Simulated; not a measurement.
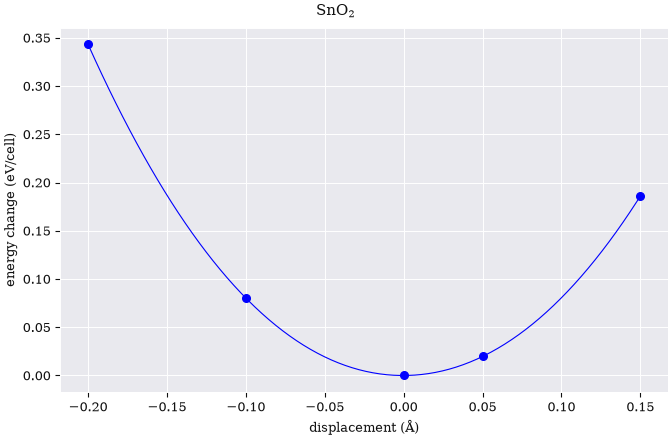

Plotted: energy change against displacement for SnO₂, space group R-3m (No. 166).

Starting cell:
```xyz
3
Lattice="1.6039 0.9260 4.0814 -1.6039 0.9260 4.0814 0.0000 -1.8520 4.0814" Properties=species:S:1:pos:R:3 pbc="T T T"
Sn    0.0000    0.0000    6.1221
O     0.0000    0.0000    3.0021
O     0.0000    0.0000    9.2420
```

Computed with an electronic-structure code: all atoms of one element of a crystal moved along a line, all else fixed, by plane-wave density functional theory with PAW datasets, free energies less that of the undisturbed cell; scalar-relativistic. Level: LDA, no spin polarisation.

wave cutoff 420 eV; k mesh 12×12×12; occupations Gaussian; smearing width 0.05 eV; k shift (0, 0, 0) (mesh steps); start relaxed; moved element Sn; direction (0.5774, 0.5774, 0.5774) (Cartesian unit vector).

### Is the given structure stable along this path?

Yes: the energy rises on both sides of the starting structure, which is therefore a minimum along this path.

Time and hardware: 5 of the runs behind this (LDA single point; inputs of 3 atoms) needed 7.1 to 48 s of wall time each (median 47 s), on one thread of Arm Neoverse V2. The hosts were shared with other jobs. The program was a development build.
